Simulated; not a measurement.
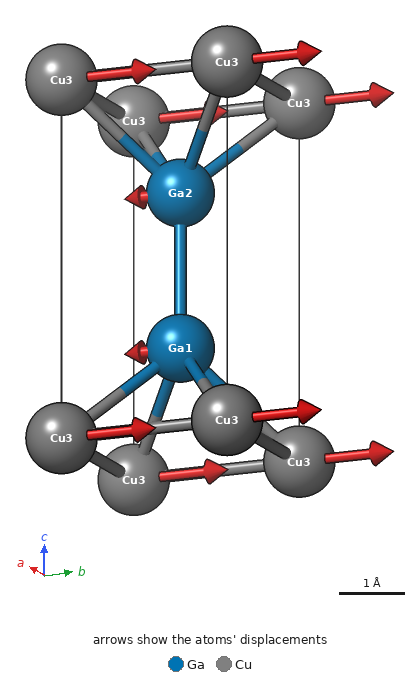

One vibrational mode of a crystal of Ga2Cu at the zone centre. Displacements are drawn as red arrows; their common scale and sign are arbitrary. The picture is a ball-and-stick view of the cell of the calculation, seen from a free direction.

Computed with an electronic-structure code, DFT PBEsol, scalar-relativistic, plane waves, PAW.

Input
```yaml
crystal:
  lattice:
    - [2.8035198877, 0.0, 0.0]
    - [0.0, 2.8035198877, 0.0]
    - [0.0, 0.0, 5.7466606065]
  atoms:
    - { symbol: Ga, position: [0.5, 0.5, 0.2834868815] }
    - { symbol: Ga, position: [0.5, 0.5, 0.7165131185] }
    - { symbol: Cu, position: [0.0, 0.0, 0.0] }
basis:
  ecutwfc: 420
kpoints:
  mp_grid: { grid: [16, 16, 8] }
hamiltonian:
  xc: pbesol
scf:
  occupations: { method: fermi_dirac, width: 0.15 }
output:
  eigenvalues: true
phonons:
  method: dfpt
  eigenvectors: true
```

Launched with:
```bash
dft run input.yaml --threads 1 --pin off --max-ram 3072MiB --backend cpu --events-out ev --progress --plain --runs-dir out
```

The frequencies depend somewhat on the k-mesh and the smearing.

**Describe the mode and give its frequency.**

This is the E_u mode (doubly degenerate; one member of the set is drawn) at 149 cm⁻¹, optical level 2 of 4, counted from below, infrared-active by symmetry. The Cu sublattice moves against the Ga sublattice, along b; the kinetic energy is shared as Cu 69 %, Ga 31 %. In this calculation the crystal has no gap, so free carriers would screen its infrared response.

Time and hardware: a run of the PBEsol phonon calculation behind this took 3.9 min (wall time) on one thread of Arm Neoverse V2, with a peak memory of 1.9 GiB. The host was shared with other jobs. The program was a development build.
